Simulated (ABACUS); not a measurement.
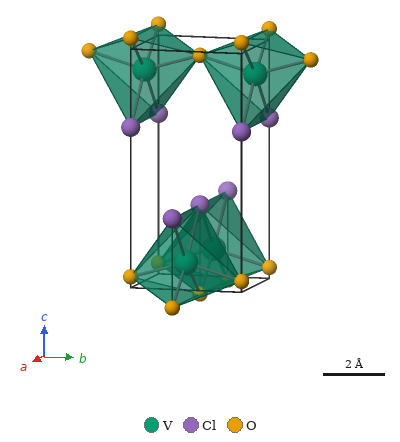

*The input geometry (polyhedral view of the cell of the calculation, seen slightly off an axis; polyhedra are completed across the faces of the cell). An atom can appear more than once, as a periodic image.*

Electronic-structure run, with input and output: VClO (part 1 of 3)

System: VClO (Pmmn, 6 atoms in the cell).
Method: Kohn-Sham DFT of a periodic cell, PBEsol, PseudoDojo NC SR 0.4.1 PBEsol standard, spin-polarised (ABACUS 3.10.1).

The structure derives from an entry of the Crystallography Open Database.

### What the program printed
```
ABACUS v3.10.1

               Atomic-orbital Based Ab-initio Computation at UStc

 ------------------------------------------------------------------------------------

 READING GENERAL INFORMATION
                           global_out_dir = OUT.VClO/
                           global_in_card = INPUT
                               pseudo_dir = ./
                              orbital_dir =
                                    DSIZE = 4
                                    GSIZE = 1

 READING UNITCELL INFORMATION
                                    ntype = 3
                  lattice constant (Bohr) = 6.2361
              lattice constant (Angstrom) = 3.3

 READING ATOM TYPE 1
                               atom label = V
                      L=0, number of zeta = 1
                      L=1, number of zeta = 1
                      L=2, number of zeta = 1
             number of atom for this type = 2
               magnetization of element 1 = 2

 READING ATOM TYPE 2
                               atom label = Cl
                      L=0, number of zeta = 1
                      L=1, number of zeta = 1
                      L=2, number of zeta = 1
             number of atom for this type = 2
               magnetization of element 2 = 0

 READING ATOM TYPE 3
                               atom label = O
                      L=0, number of zeta = 1
                      L=1, number of zeta = 1
                      L=2, number of zeta = 1
             number of atom for this type = 2
               magnetization of element 3 = 0

                        TOTAL ATOM NUMBER = 6
CARTESIAN COORDINATES ( UNIT =       6.236096211300 Bohr ).
    atom                   x                   y                   z     mag                  vx                  vy                  vz
tauc_V1            0.5000000000        0.0000000000        2.1217975758  2.0000        0.0000000000        0.0000000000        0.0000000000
tauc_V2            0.0000000000        0.5727272727        0.2751721212  2.0000        0.0000000000        0.0000000000        0.0000000000
tauc_Cl1            0.0000000000        0.0000000000        1.6110033333  0.0000        0.0000000000        0.0000000000        0.0000000000
tauc_Cl2            0.5000000000        0.5727272727        0.7859663636  0.0000        0.0000000000        0.0000000000        0.0000000000
tauc_O1            0.0000000000        0.0000000000        0.1097812121  0.0000        0.0000000000        0.0000000000        0.0000000000
tauc_O2            0.5000000000        0.5727272727        2.2871884848  0.0000        0.0000000000        0.0000000000        0.0000000000

                          Volume (Bohr^3) = 665.854
                             Volume (A^3) = 98.6692

 Lattice vectors: (Cartesian coordinate: in unit of a_0)
                   +1                  +0                  +0
                   +0            +1.14545                  +0
                   +0                  +0            +2.39697
 Reciprocal vectors: (Cartesian coordinate: in unit of 2 pi/a_0)
                   +1                  -0                  +0
                   -0           +0.873016                  -0
                   +0                  -0           +0.417193
 The esolver type has been set to : ksdft_pw

                PAO radial cut off (Bohr) = 7

 Read in pseudopotential file is V.upf
                     pseudopotential type = NC
          exchange-correlation functional = PBESOL
                 nonlocal core correction = 1
                        valence electrons = 13
                                     lmax = 2
                           number of zeta = 4
                     number of projectors = 6
                           L of projector = 0
                           L of projector = 0
                           L of projector = 1
                           L of projector = 1
                           L of projector = 2
                           L of projector = 2
                PAO radial cut off (Bohr) = 7

 Read in pseudopotential file is Cl.upf
                     pseudopotential type = NC
          exchange-correlation functional = PBESOL
                 nonlocal core correction = 1
                        valence electrons = 7
                                     lmax = 2
                           number of zeta = 2
                     number of projectors = 6
                           L of projector = 0
                           L of projector = 0
                           L of projector = 1
                           L of projector = 1
                           L of projector = 2
                           L of projector = 2
                PAO radial cut off (Bohr) = 7

 Read in pseudopotential file is O.upf
                     pseudopotential type = NC
          exchange-correlation functional = PBESOL
                 nonlocal core correction = 1
                        valence electrons = 6
                                     lmax = 2
                           number of zeta = 2
                     number of projectors = 5
                           L of projector = 0
                           L of projector = 0
                           L of projector = 1
                           L of projector = 1
                           L of projector = 2
     initial pseudo atomic orbital number = 36
 The readin total magnetization is 4

 SETUP THE ELECTRONS NUMBER
             electron number of element V = 13
       total electron number of element V = 26
            electron number of element Cl = 7
      total electron number of element Cl = 14
             electron number of element O = 6
       total electron number of element O = 12
            AUTOSET number of electrons:  = 52
                           occupied bands = 26
                                   NBANDS = 40
                                   NLOCAL = 54

%%%%%%%%%%%%%%%%%%%%%%%%%%%%%%%%%%%%%%%%%%%%%%%%%%%%%%%%%%%%%%%%%%%%%%%%%%%%%%%%%%%%%%%%%%%%%%%%%%%%%%%%%%
 Warning: the number of valence electrons in pseudopotential > 5 for V: [Ar] 3d3 4s2
 Pseudopotentials with additional electrons can yield (more) accurate outcomes, but may be less efficient.
 If you're confident that your chosen pseudopotential is appropriate, you can safely ignore this warning.
%%%%%%%%%%%%%%%%%%%%%%%%%%%%%%%%%%%%%%%%%%%%%%%%%%%%%%%%%%%%%%%%%%%%%%%%%%%%%%%%%%%%%%%%%%%%%%%%%%%%%%%%%%

 SETUP THE PLANE WAVE BASIS
 energy cutoff for charge/potential (unit:Ry) = 336
            fft grid for charge/potential = [ 40, 45, 90 ]
                        fft grid division = [ 1, 1, 1 ]
        big fft grid for charge/potential = [ 40, 45, 90 ]
                                     nbxx = 41400
                                     nrxx = 41400

 SETUP PLANE WAVES FOR CHARGE/POTENTIAL
                    number of plane waves = 69275
                         number of sticks = 1193

 PARALLEL PW FOR CHARGE/POTENTIAL
     PROC   COLUMNS(POT)             PW
        1            297          17319
        2            298          17320
        3            300          17318
        4            298          17318
 --------------- sum -------------------
        4           1193          69275
                            number of |g| = 6456
                                  max |g| = 330.926
                                  min |g| = 1.76216

----------- Double Check Mixing Parameters Begin ------------
mixing_type: broyden
mixing_beta: 0.4
mixing_gg0: 1
mixing_gg0_min: 0.1
mixing_beta_mag: 1.6
mixing_gg0_mag: 0
mixing_ndim: 8
----------- Double Check Mixing Parameters End ------------

 LATTICE VECTORS: (CARTESIAN COORDINATE: IN UNIT OF A0)
                   +1                  +0                  +0
                   +0            +1.14545                  +0
                   +0                  +0            +2.39697
                       right hand lattice = 1
                                   NORM_A = 1
                                   NORM_B = 1.14545
                                   NORM_C = 2.39697
                           ALPHA (DEGREE) = 90
                           BETA  (DEGREE) = 90
                           GAMMA (DEGREE) = 90

 The lattice vectors have been changed (STRU_SIMPLE.cif)

(for optimal symmetric configuration:)
                             BRAVAIS TYPE = 8
                     BRAVAIS LATTICE NAME = 08. Orthorhombic P(simple)
                                    ibrav = 8
                                    IBRAV = 8
                                  BRAVAIS = SIMPLE ORTHORHOMBIC CELL
                       LATTICE CONSTANT A = 1
                                B/A RATIO = 1.14545
                                C/A RATIO = 2.39697
Original cell was already a primitive cell.
                        ROTATION MATRICES = 8
              PURE POINT GROUP OPERATIONS = 4
                   SPACE GROUP OPERATIONS = 8
                                       C2 = 1
                                       C3 = 0
                                       C4 = 0
                                       C6 = 0
                                       S1 = 2
                                       S3 = 0
                                       S4 = 0
                                       S6 = 0
                              POINT GROUP = C_2v
                                       C2 = 3
                                       C3 = 0
                                       C4 = 0
                                       C6 = 0
                                       S1 = 3
                                       S3 = 0
                                       S4 = 0
                                       S6 = 0
               POINT GROUP IN SPACE GROUP = D_2h

 SETUP K-POINTS
                                    nspin = 2
                   Input type of k points = Monkhorst-Pack(Gamma)
                                   nkstot = 108
                       right hand lattice = 1
(for reciprocal lattice: )
                             BRAVAIS TYPE = 8
                     BRAVAIS LATTICE NAME = 08. Orthorhombic P(simple)
                                    ibrav = 8
                       right hand lattice = 1
(for k-lattice: )
                             BRAVAIS TYPE = 8
                     BRAVAIS LATTICE NAME = 08. Orthorhombic P(simple)
                                    ibrav = 8
                       right hand lattice = 1
                        ROTATION MATRICES = 8
                               nkstot_ibz = 32
K-POINTS REDUCTION ACCORDING TO SYMMETRY
     IBZ    DIRECT_X    DIRECT_Y    DIRECT_Z  WEIGHT  ibz2bz
       1  0.00000000  0.00000000  0.00000000  0.0093       0
       2  0.16666667  0.00000000  0.00000000  0.0185       1
       3  0.33333333  0.00000000  0.00000000  0.0185       2
       4  0.50000000  0.00000000  0.00000000  0.0093       3
       5  0.00000000  0.16666667  0.00000000  0.0185       6
       6  0.16666667  0.16666667  0.00000000  0.0370       7
       7  0.33333333  0.16666667  0.00000000  0.0370       8
       8  0.50000000  0.16666667  0.00000000  0.0185       9
       9  0.00000000  0.33333333  0.00000000  0.0185      12
      10  0.16666667  0.33333333  0.00000000  0.0370      13
      11  0.33333333  0.33333333  0.00000000  0.0370      14
      12  0.50000000  0.33333333  0.00000000  0.0185      15
      13  0.00000000  0.50000000  0.00000000  0.0093      18
      14  0.16666667  0.50000000  0.00000000  0.0185      19
      15  0.33333333  0.50000000  0.00000000  0.0185      20
      16  0.50000000  0.50000000  0.00000000  0.0093      21
      17  0.00000000  0.00000000  0.33333333  0.0185      36
      18  0.16666667  0.00000000  0.33333333  0.0370      37
      19  0.33333333  0.00000000  0.33333333  0.0370      38
      20  0.50000000  0.00000000  0.33333333  0.0185      39
      21  0.00000000  0.16666667  0.33333333  0.0370      42
      22  0.16666667  0.16666667  0.33333333  0.0741      43
      23  0.33333333  0.16666667  0.33333333  0.0741      44
      24  0.50000000  0.16666667  0.33333333  0.0370      45
      25  0.00000000  0.33333333  0.33333333  0.0370      48
      26  0.16666667  0.33333333  0.33333333  0.0741      49
      27  0.33333333  0.33333333  0.33333333  0.0741      50
      28  0.50000000  0.33333333  0.33333333  0.0370      51
      29  0.00000000  0.50000000  0.33333333  0.0185      54
      30  0.16666667  0.50000000  0.33333333  0.0370      55
[... 2 further k points ...]

                               nkstot now = 32
[... K-POINTS DIRECT COORDINATES: 32 rows ...]

           k-point number in this process = 32
       minimum distributed K point number = 32
[... stars of the k points ...]
                             nks(nspin=2) = 64
                          nkstot(nspin=2) = 64

[... K-POINTS CARTESIAN COORDINATES: 64 rows ...]

[... K-POINTS DIRECT COORDINATES: 64 rows ...]

 SETUP PLANE WAVES FOR WAVE FUNCTIONS
     energy cutoff for wavefunc (unit:Ry) = 84
              fft grid for wave functions = [ 40, 45, 90 ]
                    number of plane waves = 10751
                         number of sticks = 341

 PARALLEL PW FOR WAVE FUNCTIONS
     PROC   COLUMNS(POT)             PW
        1             85           2687
        2             85           2687
        3             86           2692
        4             85           2685
 --------------- sum -------------------
        4            341          10751

 SETUP NONLOCAL PSEUDOPOTENTIALS IN PLANE WAVE BASIS
 V non-local projectors:
 projector 1 L=0
 projector 2 L=0
 projector 3 L=1
 projector 4 L=1
 projector 5 L=2
 projector 6 L=2
 Cl non-local projectors:
 projector 1 L=0
 projector 2 L=0
 projector 3 L=1
 projector 4 L=1
 projector 5 L=2
 projector 6 L=2
 O non-local projectors:
 projector 1 L=0
 projector 2 L=0
 projector 3 L=1
 projector 4 L=1
 projector 5 L=2
      TOTAL NUMBER OF NONLOCAL PROJECTORS = 98

 Init Non-Local PseudoPotential table :
 Init Non-Local-Pseudopotential done.

                                     npwx = 2177

 Make real space PAO into reciprocal space.
       max mesh points in Pseudopotential = 701
     dq(describe PAO in reciprocal space) = 0.01
                                    max q = 1104

 number of pseudo atomic orbitals for V is 4
WARNING: norm of atomic wavefunction # 3 of atomic type V is 0.999808, renormalized
WARNING: norm of atomic wavefunction # 4 of atomic type V is 0.993258, renormalized

 number of pseudo atomic orbitals for Cl is 2
WARNING: norm of atomic wavefunction # 2 of atomic type Cl is 0.999908, renormalized

 number of pseudo atomic orbitals for O is 2
WARNING: norm of atomic wavefunction # 2 of atomic type O is 0.999978, renormalized

 -------------------------------------------
 SELF-CONSISTENT
 -------------------------------------------
                                 init_chg = atomic
```

Launch command: `OMP_NUM_THREADS=1 mpirun -np 4 abacus > log`.
